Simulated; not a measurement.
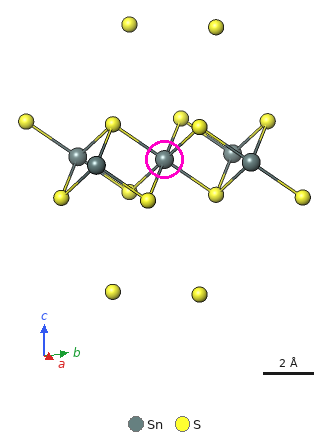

Perfect SnS2. A ball-and-stick model of the atoms within 6.0 Å of one point, in a slice 5.0 Å thick across the line of sight, seen from a free direction.

These are results of an electronic-structure code, DFT PBE, scalar-relativistic, plane waves, PAW, not measurements. Set-up: plane-wave cutoff 420 eV; k-point mesh 2 × 2 × 2; occupations gaussian; smearing width 0.01 eV; mesh shifted by (0.5, 0.5, 0.5); no spin polarisation. The cell is small and the k-mesh coarse, so the numbers are rough. The axes drawn are those of the host's conventional cell.

A tin atom is replaced by hafnium at the ringed place, in charge state 0. The supercell has 48 sites, and the atoms are relaxed at the host's cell.

How do the neighbours respond?

In the host the Sn atom has 6 S at 2.60 Å; the Hf atom ends with 6 S at 2.58 Å. At a tolerance of 0.02 Å the relaxed supercell has space group C2/m.

The relaxed defect, seen from the same direction:

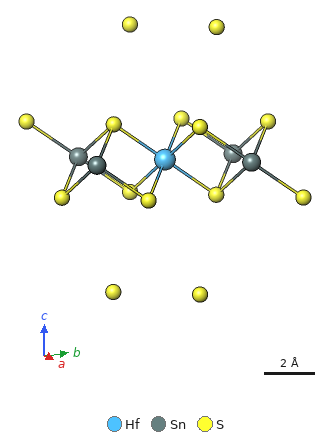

Wall times with 48 atoms in the input, where recorded: PBE single point, 53 s on 4 threads of Arm Neoverse V1; PBE relaxation, 2 min on 4 threads of Arm Neoverse V2. This isn't a like-for-like benchmark. The machines were shared, and the program was a development build.
